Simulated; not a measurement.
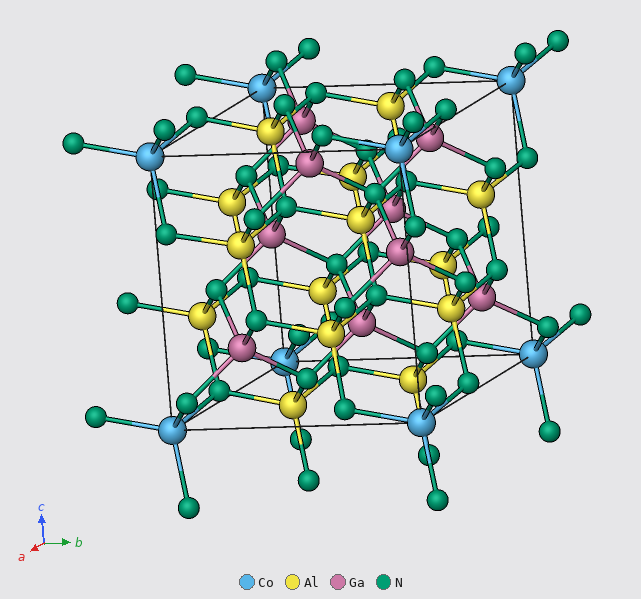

Ball-and-stick model, viewed slightly off an axis. Thin lines show the simulation cell, with boundary atoms drawn in all their periodic places. A few atoms beyond the faces are included.

Edges and angles: a = 7.53 Å, b = 7.53 Å, c = 7.53 Å, α = 78.44°, β = 78.44°, γ = 78.44°.

Bonds shown: Al–N up to 2.41 Å, Co–N up to 2.56 Å, Ga–N up to 2.47 Å (cut-off distances).

The composition is Al$_{8}$Ga$_{9}$CoN$_{18}$.

Question: Which of the Bravais lattices applies?

Answer: Rhombohedral (trigonal R) lattice; the crystal system is trigonal.

Question: What is Ga bonded to?

Answer: Each Ga has four N in a tetrahedral arrangement at about 1.9 Å.

Question: What is the coordination of Al?

Answer: Four N in a tetrahedral arrangement at about 1.9 Å.

Question: How is the structure connected?

Answer: The bonds build a three-dimensional framework.

Starting structure: a structure listed in the Materials Project, repeated into a supercell with a point defect put in. The atoms were relaxed in a fixed cell with DFT PBE, scalar-relativistic, plane waves, PAW.

A run of the PBE relaxation behind this (36 atoms in its input) took 99 s of wall time on 4 threads of Arm Neoverse V1, with a peak memory of 1.5 GiB. Launch command: `dft run input.yaml --threads 4 --pin off --max-ram 6144MiB --backend cpu --events-out ev --progress --plain --runs-dir out`. The host was shared, so the time is rough. The program was a development build.
